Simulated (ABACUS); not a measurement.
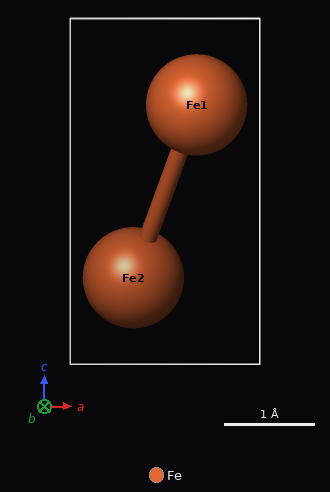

Figure 1. The structure as given in the input (ball-and-stick view of the cell of the calculation, along the b axis; atoms are numbered from 1 in the order of the input).

**Electronic-structure run, with input and output: Fe**

The run: band-structure run of Fe (2 atoms in the cell). Method and program: Kohn-Sham DFT of a periodic cell, PBE, PseudoDojo NC SR 0.4.1 PBE standard, spin-polarised (ABACUS 3.10.1).

The structure derives from a Materials Project entry. It belongs to a series of runs on one base structure; here: bands on the converged density.

### Input
```
INPUT_PARAMETERS
suffix              Fe
calculation         nscf
basis_type          lcao
pseudo_dir          ./
orbital_dir         ./
symmetry            -1
dft_functional      pbe
ecutwfc             100.0
pseudo_rcut         10
nspin               2
nbands              20
ks_solver           genelpa
smearing_method     fd
smearing_sigma      0.00367493
scf_thr             1e-07
scf_nmax            100
mixing_type         broyden
mixing_beta         0.4
init_chg            file
out_band            1
```

### File STRU
```
ATOMIC_SPECIES
Fe 55.8450 Fe.upf

NUMERICAL_ORBITAL
Fe_confined-atom_7au_2s1p1d.orb

LATTICE_CONSTANT
4.5998911804

LATTICE_VECTORS
1.0000000000 0.0000000000 0.0000000000
-0.5000000000 0.8660254038 0.0000000000
0.0000000000 0.0000000000 1.5783425417

ATOMIC_POSITIONS
Cartesian

Fe
0.0
2
0.5000000000 0.2886751346 1.1837569063 1 1 1 mag 3
-0.0000000001 0.5773502692 0.3945856354 1 1 1 mag 3
```

### File KPT
```
K_POINTS
12
Line
0.00000000 0.00000000 0.00000000 10 // G
0.50000000 0.00000000 0.00000000 10 // M
0.33333333 0.33333333 0.00000000 10 // K
0.00000000 0.00000000 0.00000000 10 // G
0.00000000 0.00000000 0.50000000 10 // A
0.50000000 0.00000000 0.50000000 10 // L
0.33333333 0.33333333 0.50000000 10 // H
0.00000000 0.00000000 0.50000000 1 // A
0.50000000 0.00000000 0.50000000 10 // L
0.50000000 0.00000000 0.00000000 1 // M
0.33333333 0.33333333 0.00000000 10 // K
0.33333333 0.33333333 0.50000000 1 // H
```

Launched with:
```bash
OMP_NUM_THREADS=1 mpirun -np 4 abacus > log
```

### The program's output
```
ABACUS v3.10.1

               Atomic-orbital Based Ab-initio Computation at UStc

 ------------------------------------------------------------------------------------

 READING GENERAL INFORMATION
                           global_out_dir = OUT.Fe/
                           global_in_card = INPUT
                               pseudo_dir = ./
                              orbital_dir = ./
                                    DSIZE = 4
                                    GSIZE = 1

 READING UNITCELL INFORMATION
                                    ntype = 1
                  lattice constant (Bohr) = 4.59989
              lattice constant (Angstrom) = 2.43416

 READING ATOM TYPE 1
                               atom label = Fe
                      L=0, number of zeta = 2
                      L=1, number of zeta = 1
                      L=2, number of zeta = 1
             number of atom for this type = 2
               magnetization of element 1 = 3

                        TOTAL ATOM NUMBER = 2
CARTESIAN COORDINATES ( UNIT =       4.599891180400 Bohr ).
    atom                   x                   y                   z     mag                  vx                  vy                  vz
tauc_Fe1            0.5000000000        0.2886751346        1.1837569063  3.0000        0.0000000000        0.0000000000        0.0000000000
tauc_Fe2           -0.0000000001        0.5773502692        0.3945856354  3.0000        0.0000000000        0.0000000000        0.0000000000

                          Volume (Bohr^3) = 133.038
                             Volume (A^3) = 19.7141

 Lattice vectors: (Cartesian coordinate: in unit of a_0)
                   +1                  +0                  +0
                 -0.5           +0.866025                  +0
                   +0                  +0            +1.57834
 Reciprocal vectors: (Cartesian coordinate: in unit of 2 pi/a_0)
                   +1            +0.57735                  -0
                   -0             +1.1547                  -0
                   +0                  -0           +0.633576
 The esolver type has been set to : ksdft_lcao

                PAO radial cut off (Bohr) = 10

 Read in pseudopotential file is Fe.upf
                     pseudopotential type = NC
          exchange-correlation functional = PBE
                 nonlocal core correction = 1
                        valence electrons = 16
                                     lmax = 2
                           number of zeta = 4
                     number of projectors = 6
                           L of projector = 0
                           L of projector = 0
                           L of projector = 1
                           L of projector = 1
                           L of projector = 2
                           L of projector = 2
     initial pseudo atomic orbital number = 20
 The readin total magnetization is 6

 SETUP THE ELECTRONS NUMBER
            electron number of element Fe = 16
      total electron number of element Fe = 32
            AUTOSET number of electrons:  = 32
                           occupied bands = 16
                                   NLOCAL = 20
                                   NBANDS = 20
                                   NBANDS = 20
                                   NLOCAL = 20

%%%%%%%%%%%%%%%%%%%%%%%%%%%%%%%%%%%%%%%%%%%%%%%%%%%%%%%%%%%%%%%%%%%%%%%%%%%%%%%%%%%%%%%%%%%%%%%%%%%%%%%%%%
 Warning: the number of valence electrons in pseudopotential > 8 for Fe: [Ar] 3d6 4s2
 Pseudopotentials with additional electrons can yield (more) accurate outcomes, but may be less efficient.
 If you're confident that your chosen pseudopotential is appropriate, you can safely ignore this warning.
%%%%%%%%%%%%%%%%%%%%%%%%%%%%%%%%%%%%%%%%%%%%%%%%%%%%%%%%%%%%%%%%%%%%%%%%%%%%%%%%%%%%%%%%%%%%%%%%%%%%%%%%%%

 SETUP THE PLANE WAVE BASIS
 energy cutoff for charge/potential (unit:Ry) = 400
            fft grid for charge/potential = [ 30, 30, 48 ]
                        fft grid division = [ 5, 5, 4 ]
        big fft grid for charge/potential = [ 6, 6, 12 ]
                                     nbxx = 108
                                     nrxx = 10800

 SETUP PLANE WAVES FOR CHARGE/POTENTIAL
                    number of plane waves = 18053
                         number of sticks = 583

 PARALLEL PW FOR CHARGE/POTENTIAL
     PROC   COLUMNS(POT)             PW
        1            146           4516
        2            146           4516
        3            146           4512
        4            145           4509
 --------------- sum -------------------
        4            583          18053
                            number of |g| = 857
                                  max |g| = 214.319
                                  min |g| = 1.33333

----------- Double Check Mixing Parameters Begin ------------
mixing_type: broyden
mixing_beta: 0.4
mixing_gg0: 1
mixing_gg0_min: 0.1
mixing_beta_mag: 1.6
mixing_gg0_mag: 0
mixing_ndim: 8
----------- Double Check Mixing Parameters End ------------

 SETUP K-POINTS
                                    nspin = 2
                                   nkstot = 93
K-POINTS DIRECT COORDINATES
 KPOINTS    DIRECT_X    DIRECT_Y    DIRECT_Z  WEIGHT
       1  0.00000000  0.00000000  0.00000000  1.0000
       2  0.05000000  0.00000000  0.00000000  1.0000
       3  0.10000000  0.00000000  0.00000000  1.0000
       4  0.15000000  0.00000000  0.00000000  1.0000
       5  0.20000000  0.00000000  0.00000000  1.0000
       6  0.25000000  0.00000000  0.00000000  1.0000
       7  0.30000000  0.00000000  0.00000000  1.0000
       8  0.35000000  0.00000000  0.00000000  1.0000
       9  0.40000000  0.00000000  0.00000000  1.0000
      10  0.45000000  0.00000000  0.00000000  1.0000
      11  0.50000000  0.00000000  0.00000000  1.0000
      12  0.48333333  0.03333333  0.00000000  1.0000
      13  0.46666667  0.06666667  0.00000000  1.0000
      14  0.45000000  0.10000000  0.00000000  1.0000
      15  0.43333333  0.13333333  0.00000000  1.0000
      16  0.41666666  0.16666666  0.00000000  1.0000
      17  0.40000000  0.20000000  0.00000000  1.0000
      18  0.38333333  0.23333333  0.00000000  1.0000
      19  0.36666666  0.26666666  0.00000000  1.0000
      20  0.35000000  0.30000000  0.00000000  1.0000
      21  0.33333333  0.33333333  0.00000000  1.0000
      22  0.30000000  0.30000000  0.00000000  1.0000
      23  0.26666666  0.26666666  0.00000000  1.0000
      24  0.23333333  0.23333333  0.00000000  1.0000
      25  0.20000000  0.20000000  0.00000000  1.0000
      26  0.16666666  0.16666666  0.00000000  1.0000
      27  0.13333333  0.13333333  0.00000000  1.0000
      28  0.10000000  0.10000000  0.00000000  1.0000
      29  0.06666667  0.06666667  0.00000000  1.0000
      30  0.03333333  0.03333333  0.00000000  1.0000
[... 63 further k points ...]

           k-point number in this process = 93
       minimum distributed K point number = 93
                             nks(nspin=2) = 186
                          nkstot(nspin=2) = 186

[... K-POINTS CARTESIAN COORDINATES: 186 rows ...]

[... K-POINTS DIRECT COORDINATES: 186 rows ...]

 SETUP PLANE WAVES FOR WAVE FUNCTIONS
     energy cutoff for wavefunc (unit:Ry) = 100
              fft grid for wave functions = [ 30, 30, 48 ]
                    number of plane waves = 2941
                         number of sticks = 169

 PARALLEL PW FOR WAVE FUNCTIONS
     PROC   COLUMNS(POT)             PW
        1             42            736
        2             42            736
        3             42            736
        4             43            733
 --------------- sum -------------------
        4            169           2941

 SET NONLOCAL PSEUDOPOTENTIAL PROJECTORS
 max number of nonlocal projetors among all species is 6

 -------------------------------------------
 NONSELF-CONSISTENT
 -------------------------------------------

 SETUP SEARCHING RADIUS FOR PROGRAM TO SEARCH ADJACENT ATOMS
                  longest orb rcut (Bohr) = 7
   longest nonlocal projector rcut (Bohr) = 1.58
                     search radius (Bohr) = 17.2
              searching radius is (Bohr)) = 17.2
         searching radius unit is (Bohr)) = 4.6
                         PeriodicBoundary = 1
                        Radius(unit:lat0) = 3.73
                                   glayer = [ 6, 6, 4 ]
                             glayer_minus = [ 5, 5, 3 ]

Find the coordinate range of the input atom(unit:lat0).
                                  min_tau = [ -7.5, -4.04, -4.34 ]
                                  max_tau = [ 8, 4.91, 5.92 ]
                                BoxNumber = [ 11, 11, 7 ]

 SETUP EXTENDED REAL SPACE GRID FOR GRID INTEGRATION
                          real space grid = [ 30, 30, 48 ]
                 big cell numbers in grid = [ 6, 6, 12 ]
             meshcell numbers in big cell = [ 5, 5, 4 ]
                        extended fft grid = [ 11, 11, 12 ]
                dimension of extened grid = [ 29, 29, 37 ]
                            UnitCellTotal = 100
              Atom number in sub-FFT-grid = 2
    Local orbitals number in sub-FFT-grid = 20
                                ParaV.nnr = 11350
                                 init_chg = file
 try to read charge from file
 Read in the charge density: OUT.Fe//Fe-CHARGE-DENSITY.restart

 LCAO ALGORITHM --------------- ION=   1  ELEC=   1--------------------------------
[... levels at 186 k points of this process ...]

          total magnetism (Bohr mag/cell) = -3.60821e-07
       absolute magnetism (Bohr mag/cell) = 8.81143e-07
                        nelec for spin up = 16.0000
                      nelec for spin down = 16.0000

 Density error is 0.00000000000
----------------------------------------------------------
     Energy           Rydberg                 eV
----------------------------------------------------------
 E_KohnSham     -500.7736281839      -6813.3747514351
 E_KS(sigma->0) -500.7725865318      -6813.3605790301
 E_Harris       -500.7736281839      -6813.3747514351
 E_band         -14.4790587616       -196.9977008352
 E_one_elec     -185.3925987900      -2522.3957105713
 E_Hartree      122.0222290932       1660.1975983284
 E_xc           -72.5046871689       -986.4768772046
 E_Ewald        -364.8964880139      -4964.6714171776
 E_entropy(-TS) -0.0020833044        -0.0283448100
 E_descf        0.0000000000         0.0000000000
 E_exx          0.0000000000         0.0000000000
 E_Fermi        1.9225140828         26.1571460115
----------------------------------------------------------

 charge density convergence is achieved
 final etot is -6813.3747514 eV
 EFERMI = 26.157146012 eV

 STATE ENERGY(eV) AND OCCUPATIONS    NSPIN == 2
SPIN UP :
 1/93 kpoint (Cartesian) = 0.0000 0.0000 0.0000 (565 pws)
       1       -60.1421      0.0107527
       2       -59.9511      0.0107527
       3       -26.9355      0.0107527
       4       -26.2073      0.0107527
       5       -26.2073      0.0107527
       6       -26.0892      0.0107527
       7       -26.0822      0.0107527
       8       -26.0822      0.0107527
       9        12.9891      0.0107527
      10        18.7219      0.0107527
      11        23.7599      0.0107527
      12        23.7599      0.0107527
      13        23.9329      0.0107527
      14        24.3581      0.0107527
      15        24.3581      0.0107527
      16        24.7595      0.0107527
      17        24.7595      0.0107527
      18        26.6753    3.39444e-07
      19        26.6753    3.39444e-07
      20        33.9144    4.49383e-70

 2/93 kpoint (Cartesian) = 0.050000 0.028868 0.0000 (567 pws)
       1       -60.1386      0.0107527
       2       -59.9497      0.0107527
       3       -26.9297      0.0107527
       4       -26.2215      0.0107527
       5       -26.2119      0.0107527
       6       -26.0973      0.0107527
       7       -26.0921      0.0107527
       8       -26.0840      0.0107527
       9        13.0898      0.0107527
      10        18.8071      0.0107527
      11        23.5842      0.0107527
      12        23.8266      0.0107527
      13        24.0856      0.0107527
      14        24.3219      0.0107527
      15        24.4158      0.0107527
      16        24.6954      0.0107527
      17        24.7140      0.0107527
      18        26.5134    8.64421e-06
      19        26.6972    2.19142e-07
      20        33.9116    4.75309e-70

 3/93 kpoint (Cartesian) = 0.10000 0.057735 0.0000 (567 pws)
       1       -60.1283      0.0107527
       2       -59.9456      0.0107527
       3       -26.9123      0.0107527
       4       -26.2629      0.0107527
       5       -26.2250      0.0107527
       6       -26.1409      0.0107527
       7       -26.1008      0.0107527
       8       -26.0893      0.0107527
       9        13.3883      0.0107527
      10        19.0554      0.0107527
      11        23.3103      0.0107527
      12        24.0226      0.0107527
      13        24.1905      0.0107527
      14        24.3332      0.0107527
      15        24.4824      0.0107527
      16        24.5849      0.0107527
      17        24.5883      0.0107527
      18        26.0978     0.00823768
      19        26.7547    6.94144e-08
      20        33.9097    4.93520e-70

 4/93 kpoint (Cartesian) = 0.15000 0.086603 0.0000 (569 pws)
       1       -60.1120      0.0107527
       2       -59.9395      0.0107527
       3       -26.8837      0.0107527
       4       -26.3274      0.0107527
       5       -26.2450      0.0107527
       6       -26.2076      0.0107527
       7       -26.1154      0.0107527
       8       -26.0979      0.0107527
       9        13.8736      0.0107527
      10        19.4423      0.0107527
      11        23.0122      0.0107527
      12        24.0392      0.0107527
      13        24.0640      0.0107527
      14        24.3353      0.0107527
      15        24.4068      0.0107527
      16        24.5885      0.0107527
      17        24.8537      0.0107527
      18        25.6103      0.0107525
      19        26.8302    1.53176e-08
      20        33.9331    3.09448e-70

 5/93 kpoint (Cartesian) = 0.20000 0.11547 0.0000 (579 pws)
       1       -60.0909      0.0107527
       2       -59.9325      0.0107527
       3       -26.8450      0.0107527
       4       -26.4087      0.0107527
       5       -26.2897      0.0107527
       6       -26.2694      0.0107527
       7       -26.1360      0.0107527
       8       -26.1093      0.0107527
       9        14.5274      0.0107527
      10        19.9117      0.0107527
      11        22.7558      0.0107527
      12        23.4310      0.0107527
      13        23.8633      0.0107527
      14        24.1966      0.0107527
      15        24.7427      0.0107527
      16        24.9069      0.0107527
      17        25.2023      0.0107527
      18        25.2104      0.0107527
      19        26.9078    3.24378e-09
      20        34.0416    3.52949e-71

 6/93 kpoint (Cartesian) = 0.25000 0.14434 0.0000 (584 pws)
       1       -60.0666      0.0107527
       2       -59.9260      0.0107527
       3       -26.7978      0.0107527
       4       -26.4981      0.0107527
       5       -26.3779      0.0107527
       6       -26.2956      0.0107527
       7       -26.1622      0.0107527
       8       -26.1224      0.0107527
       9        15.3225      0.0107527
      10        20.3322      0.0107527
      11        22.6789      0.0107527
      12        22.7036      0.0107527
      13        23.7262      0.0107527
      14        23.9811      0.0107527
      15        24.9112      0.0107527
      16        25.2117      0.0107527
      17        25.2976      0.0107527
      18        25.6037      0.0107525
      19        26.9774    8.06673e-10
      20        34.3709    4.87188e-74

[... levels at 180 further k points ...]

 --------------------------------------------
 !FINAL_ETOT_IS -6813.374751435072 eV
 --------------------------------------------

 Output bands in file: OUT.Fe/BANDS_1.dat

 Output bands in file: OUT.Fe/BANDS_2.dat
```

### Standard output
```
ABACUS v3.10.1Total thread number: 4,Local thread limit: 192

               Atomic-orbital Based Ab-initio Computation at UStc

%%%%%%%%%%%%%%%%%%%%%%%%%%%%%%%%%%%%%%%%%%%%%%%%%%%%%%%%%%%%%%%%%%%%%%%%%%%%%%%%%%%%%%%%%%%%%%%%%%%%%%%%%
 Warning: the number of valence electrons in pseudopotential > 8 for Fe: [Ar] 3d6 4s2
 Pseudopotentials with additional electrons can yield (more) accurate outcomes, but may be less efficient.
 If you're confident that your chosen pseudopotential is appropriate, you can safely ignore this warning.
%%%%%%%%%%%%%%%%%%%%%%%%%%%%%%%%%%%%%%%%%%%%%%%%%%%%%%%%%%%%%%%%%%%%%%%%%%%%%%%%%%%%%%%%%%%%%%%%%%%%%%%%%

 UNIFORM GRID DIM        : 30 * 30 * 48
 UNIFORM GRID DIM(BIG)   : 6 * 6 * 12
 ---------------------------------------------------------
 ---------------------------------------------------------
 SPIN    KPOINTS         PROCESSORS  THREADS     NBASE
 2       186             4           4           20
 ---------------------------------------------------------
 Use Systematically Improvable Atomic bases
 ---------------------------------------------------------
 ELEMENT ORBITALS        NBASE       NATOM       XC
 Fe      2s1p1d-7au      10          2
 ---------------------------------------------------------
 Initial plane wave basis and FFT box
 ---------------------------------------------------------
 -------------------------------------------
 NONSELF-CONSISTENT :
 -------------------------------------------
 START CHARGE      : file
 ITER      TMAG       AMAG        ETOT/eV          EDIFF/eV         DRHO     TIME/s
 GE1     -3.61e-07   8.81e-07  -6.81337475e+03   0.00000000e+00   0.0000e+00   0.32
```

### Key numbers

| quantity | value |
| --- | --- |
| outcome | converged |
| space group (tolerance 0.01 Å) | P6₃/mmc (194) |
| electrons treated | 32 |
| Fermi energy of the self-consistent step | 25.814 eV |
| net moment of the cell | 0.00 μB |
| integrated absolute moment | 0.00 μB |
| hardware | 4 threads of Intel Xeon (Sapphire Rapids), 16 GiB of memory available, shared host |
| wall time | 0.69 s (CPU time 2.3 s) |
| peak memory | 0.36 GiB |

Settings noted for this run: bands on the converged density. The settings depart from the standard set-up of this series, which can bear on the numbers. Points of doubt noted for this run: home made orbitals.
